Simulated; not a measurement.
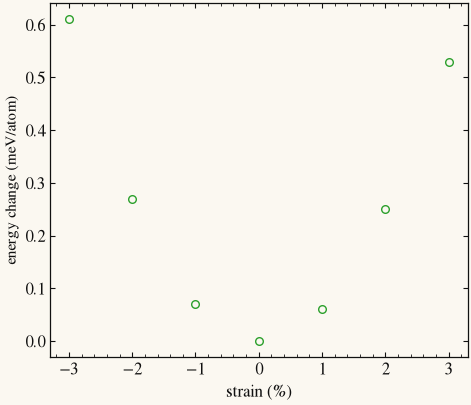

The picture above shows the energy change against strain.

Computed with an electronic-structure code: energy, stress and cell of a relaxed crystal along a series of strains, atoms and what the cell freedom names relaxed within the symmetry; stress is positive in compression; plane waves with PAW datasets, Γ-centred k mesh; energies extrapolated to zero smearing. Level: PBEsol, no spin polarisation.

Question: For which of these solids was it computed?
A. YSi₂Ru₂, I4/mmm (No. 139), 16.3 Å³/atom, strain kind uniaxial a
B. CrB, Cmcm (No. 63), 8.1 Å³/atom, strain kind uniaxial c
C. Au₂S, Pn-3m (No. 224), 23.9 Å³/atom, strain kind uniaxial a

Answer: C, Au₂S: energy change from 0.00 meV/atom to 0.61 meV/atom. The others give: CrB, energy change from 0.00 meV/atom to 53.59 meV/atom; YSi₂Ru₂, energy change from 0.00 meV/atom to 37.45 meV/atom.

For CrB, limits of the calculation: no spin polarisation, a magnetic state may lie lower.

Wall time of the runs with 6 to 10 atoms in the input: PBEsol single point (3 runs), 6.2 to 46 s each; PBEsol cell relaxation (18 runs), 51 s to 11 min each. They ran on one thread of various Arm Neoverse processors. This isn't a like-for-like benchmark. The hosts were shared, and the program was a development build.
